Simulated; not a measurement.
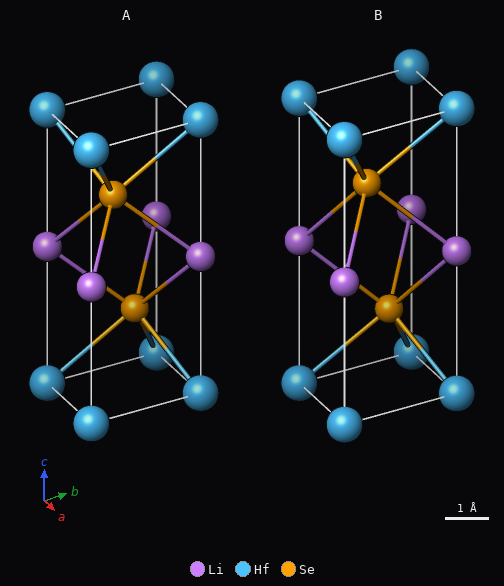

Two geometries of a crystal of LiHfSe2 (set up in P-3m1): one is the relaxed structure, the other was perturbed away from it. A ball-and-stick model of the cell of the calculation, seen slightly off an axis.

Level of theory: DFT PBE, scalar-relativistic, plane waves, PAW. Settings: plane-wave cutoff 420 eV; k-point mesh 15 × 15 × 6; occupations gaussian; smearing width 0.1 eV; no spin polarisation.

**Which one is perturbed?**

Structure B is the perturbed one. The volume is changed by +10.0 %. The cell's shape and the atoms are relaxed at that volume. Energy change: +27.6 meV per atom. The pressure goes from 0.0 to −4.1 GPa. The volume changes by +10.0 %, with a = b 3.715 → 3.816 Å (+2.7 %), c 6.673 → 6.957 Å (+4.3 %). The largest moves relative to the cell, 0.086 Å, are those of Se atoms. Hf and Li stay in place. Among the bonded contacts that change: Li–Se 2.720 → 2.865 Å, Hf–Se 2.714 → 2.751 Å. The space group stays P-3m1 (No. 164).

Wall-clock times with 4 atoms in the input: PBE cell relaxation, 1.8 min; PBE fixed-volume relaxation, 2 min. They ran on one thread (processor not recorded). Each time covers all that its run computed. The program was a development build.
